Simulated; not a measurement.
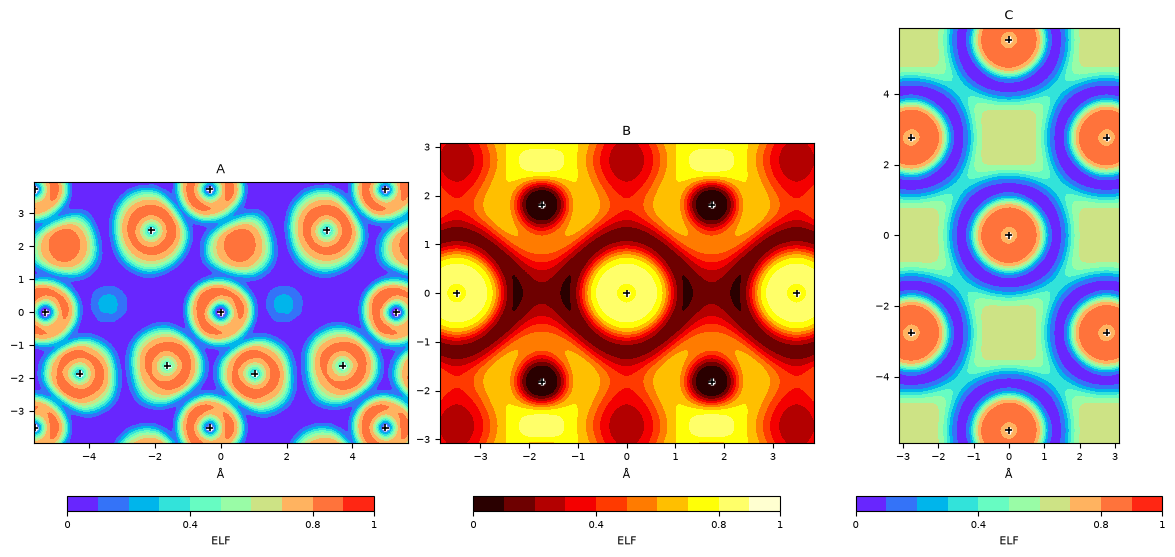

The electron localisation function of 3 systems, each on a plane through atoms (crosses mark nuclei in the plane).

All numbers below come from an electronic-structure code, DFT PBE, scalar-relativistic, plane waves, PAW.

System 1: HfB2, the (110) plane of the conventional cell. Space group P6/mmm.

```yaml
crystal:
  lattice:
    - [3.14585, 0.00000, 0.00000]
    - [-1.57292, 2.72438, 0.00000]
    - [0.00000, 0.00000, 3.48637]
  atoms:
    - { symbol: Hf, position: [0.00000, 0.00000, 0.00000] }
    - { symbol: B, position: [0.33333, 0.66667, 0.50000] }
    - { symbol: B, position: [0.66667, 0.33333, 0.50000] }
```

System 2: Ca, the (010) plane of the conventional cell. Space group Fm-3m.

```
Ca
1.0
     5.52479    0.00000    0.00000
     0.00000    5.52479    0.00000
     0.00000    0.00000    5.52479
Ca
4
Cartesian
  0.0000 0.0000 0.0000
  2.7624 2.7624 0.0000
  2.7624 0.0000 2.7624
  0.0000 2.7624 2.7624
```

System 3: ZrO2, the (011) plane of the conventional cell. Space group Pca2₁.

### Which map belongs to which system?

Panel A is system 3, ZrO2: the plane holds Zr and O. Zr–O (2.14 Å): the ELF peaks at about 0.85 in the valence shell of O, 0.6 Å from its nucleus, and drops to about 0.20 between the two atoms; no shared electron pair shows on this line. Panel B is system 1, HfB2: the plane holds Hf and B. Hf–B (2.52 Å): the ELF peaks at about 0.60 in the valence shell of B, 0.8 Å from its nucleus, and is about 0.15 at the midpoint. Panel C is system 2, Ca: the plane holds Ca. Ca–Ca (3.91 Å): the ELF is about 0.35 at the midpoint: no localised pair shows between them.

Time and hardware: 3 timed runs behind this (PBE cell relaxation) needed 3.5 to 65 s of wall time each, on 1 to 8 threads of AMD EPYC 7R43 (Zen 3) or AMD EPYC 9R45 (Zen 5), where recorded. Launch command of the longest: `dft run input.yaml --threads 8 --pin off --max-ram 22528MiB --backend cpu --events-out ev --progress --plain --runs-dir out`. Some hosts were shared, so the times are rough. The program was a development build.
